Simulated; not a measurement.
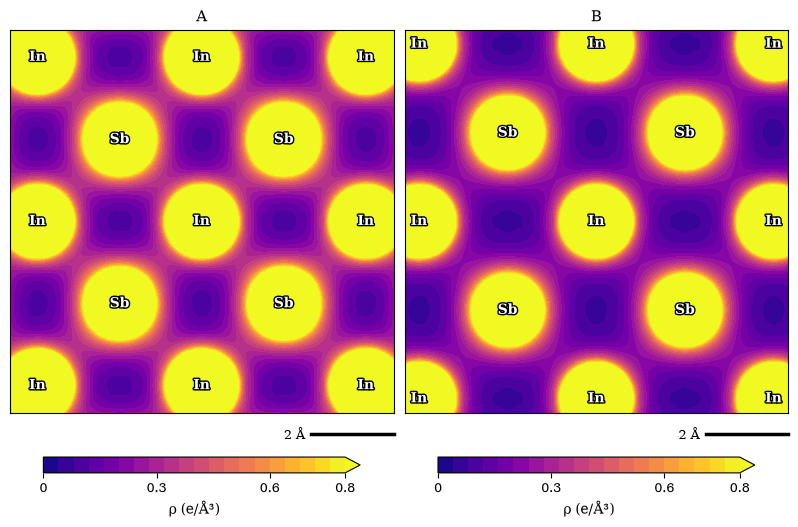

InSb. The valence pseudo-density of two cells that differ in size and shape, on the (110) plane of each (indices in the axes of the calculation cell), at one length scale and on one colour scale; one has 26.8 and the other 29.9 Å³ an atom.

These are results of DFT PBE, scalar-relativistic, plane waves, PAW, not measurements.

The density is the valence pseudo-density of a PAW calculation; it isn't the true density close to the nuclei.

The larger cell:

```xyz
2
Lattice="0.0000 3.0402 3.2302 3.0402 0.0000 3.2302 3.0402 3.0402 0.0000" Properties=species:S:1:pos:R:3 pbc="T T T"
In    0.0000    0.0000    0.0000
Sb    3.0402    3.0402    3.2302
```

The smaller cell: a = 4.396 Å, b = 4.396 Å, c = 3.981 Å, α = 63.08°, β = 63.08°, γ = 53.84°.

Question: Which is the denser cell? Describe the effect of the change.

Answer: Panel A is the smaller cell, by 10 % in volume. From the larger cell to the smaller, the shortest In–Sb contact goes from 3.04 to 2.81 Å, and the density at its midpoint from 0.24 to 0.33 e/Å³; the pressure goes from −0.8 to 9 GPa.

PAW datasets: the set soft_1.

Of two timed runs behind this (PBE single point; inputs of 2 atoms), the shorter took 30 s of wall time and the longer 31 s, on one thread of Arm Neoverse N1. Launch command: `dft run input.yaml --threads 1 --pin off --max-ram 2048MiB --backend cpu --events-out ev --progress --plain --runs-dir out`. The hosts were shared, and the program was a development build.
